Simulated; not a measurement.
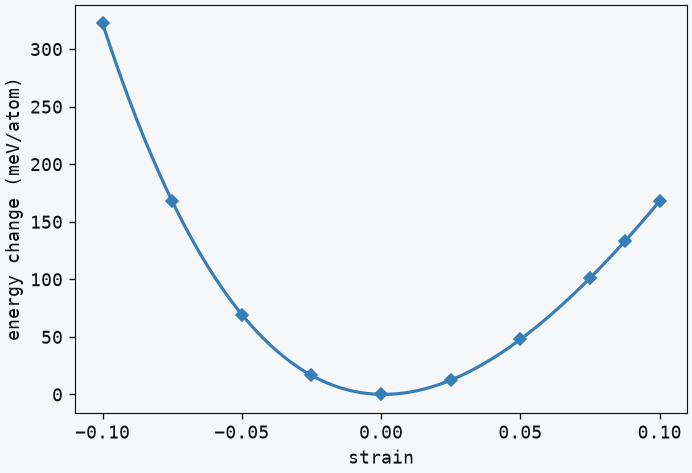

The figure shows the energy change against strain.

Method: homogeneous strain of a crystal along one Voigt pattern with engineering shear, fractional coordinates fixed, by plane-wave density functional theory with PAW datasets, free energies less that of the undisturbed cell, pressure positive in compression; scalar-relativistic. Level: r2SCAN, no spin polarisation.

**For which of these solids was it computed?**
A. Al₂Cu, I4/mcm (No. 140), 14.4 Å³/atom, strain pattern [0, 1, 0, 0, 0, 0]
B. Cu, I4/mmm (No. 139), 11.5 Å³/atom, strain pattern [1, 1, 0, 0, 0, 0]
C. TaRu, Pm-3m (No. 221), 15.7 Å³/atom, strain pattern [0, 1, 0, 0, 0, 0]

B, Cu: energy change from 0 meV/atom to 322 meV/atom. The others give: TaRu, energy change from 0 meV/atom to 174 meV/atom; Al₂Cu, energy change from 0.00 meV/atom to 16.72 meV/atom.

For Cu, limits of the calculation: reference crystal is not relaxed.

Cost: 20 of the runs behind this (r2SCAN single point) took 9.4 s to 3.7 min of wall time each (median 37 s), on 1 to 2 threads of various Arm Neoverse and Intel Xeon processors. The hosts were shared, and the program was a development build.
